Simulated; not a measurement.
Input file:

```
crystal:
  lattice:
    - [0.0, 3.8946186242, 3.8946186242]
    - [3.8946186242, 0.0, 3.8946186242]
    - [3.8946186242, 3.8946186242, 0.0]
  atoms:
    - { symbol: Si, position: [0.125, 0.125, 0.625] }
    - { symbol: Si, position: [0.125, 0.625, 0.125] }
    - { symbol: Si, position: [0.625, 0.125, 0.125] }
    - { symbol: Si, position: [0.125, 0.125, 0.125] }
    - { symbol: Si, position: [0.75, 0.75, 0.75] }
    - { symbol: Si, position: [0.5, 0.5, 0.5] }
    - { symbol: "N", position: [0.3675422895, 0.3675422895, 0.3675422895] }
    - { symbol: "N", position: [0.3526268684, 0.8824577105, 0.8824577105] }
    - { symbol: "N", position: [0.8824577105, 0.8824577105, 0.3526268684] }
    - { symbol: "N", position: [0.8824577105, 0.3526268684, 0.8824577105] }
    - { symbol: "N", position: [0.3675422895, 0.3675422895, 0.8973731316] }
    - { symbol: "N", position: [0.3675422895, 0.8973731316, 0.3675422895] }
    - { symbol: "N", position: [0.8824577105, 0.8824577105, 0.8824577105] }
    - { symbol: "N", position: [0.8973731316, 0.3675422895, 0.3675422895] }
basis:
  ecutwfc: 420
kpoints:
  mp_grid: { grid: [6, 6, 6] }
  band_path:
    path:
      - [[0.0, 0.0, 0.0], [0.5, 0.0, 0.5], [0.625, 0.25, 0.625]]
      - [[0.375, 0.375, 0.75], [0.0, 0.0, 0.0], [0.5, 0.5, 0.5], [0.5, 0.25, 0.75], [0.5, 0.0, 0.5]]
    npoints: 10
hamiltonian:
  xc: pbesol
scf:
  occupations: { method: gaussian, width: 0.02 }
  n_extra_bands: 35
output:
  forces: true
  stress: true
  eigenvalues: true
  populations: true
  dos: { projected: true, de: 0.02, nscf_kmesh: { grid: [9, 9, 9] } }
  bader: false
  write_density: true
  write_potential: true
  elf: true
  volumetric_format: npy
```

Run with:

```sh
dft run input.yaml --threads 4 --pin off --max-ram 10240MiB --backend cpu --events-out ev --progress --plain --runs-dir out
```

Below, planes, directions and counts refer to the conventional cell (a = 7.79 Å, b = 7.79 Å, c = 7.79 Å, α = 90.00°, β = 90.00°, γ = 90.00°).

Space group Fd-3m; a cell that goes back to a database of computed crystals (as listed there, or changed since), not necessarily the ambient phase; computed pressure about −5 GPa in this cell.

Theory: DFT PBEsol, scalar-relativistic, plane waves, PAW.

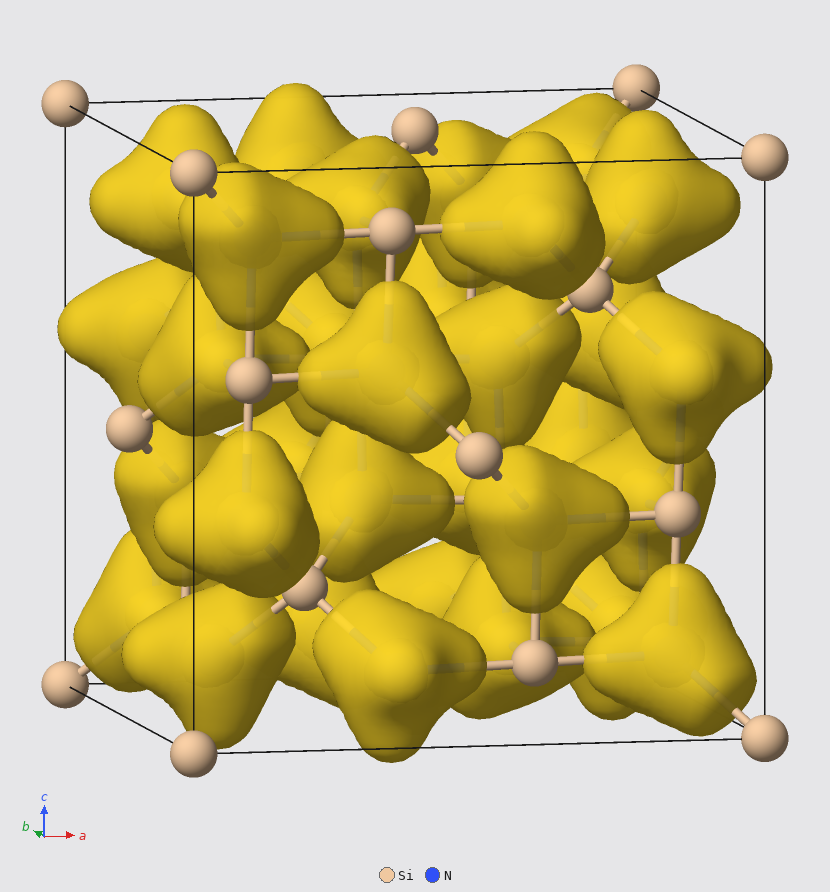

Si₃N₄. Isosurface of the ELF at 0.65 (yellow), seen slightly off an axis. Only the valence region is drawn (cores and ρ < 0.01 e/Å³ removed). Sticks mark near contacts.

Core electrons are frozen (PAW), and the valence fields are smoothed inside the atomic spheres.

### Where are the electrons localised?

At this value the surface marks out 32 regions on N in which the atom's valence shell and bonds are merged, counted in one cell of 56 atoms. Regions shared between cells count once. Along the contacts the grid gives the following. Si–N (1.79 Å): the ELF peaks at about 0.90 between the atoms; a shared but strongly polarised pair. Si–N (1.89 Å): the ELF peaks at about 0.90 between the atoms.

### Metal or insulator at this level of theory?

It is gapped, with a Kohn–Sham gap of 3.2 eV on the k-point mesh (the band edges may lie off the mesh, which would make the gap smaller).

The PBEsol single point behind this (14 atoms in its input) took 18 s of wall time on 4 threads of Intel Xeon at 2.5 GHz (Skylake/Cascade Lake), with a peak memory of 0.64 GiB. The host was shared, so the time is rough. The program was a development build.
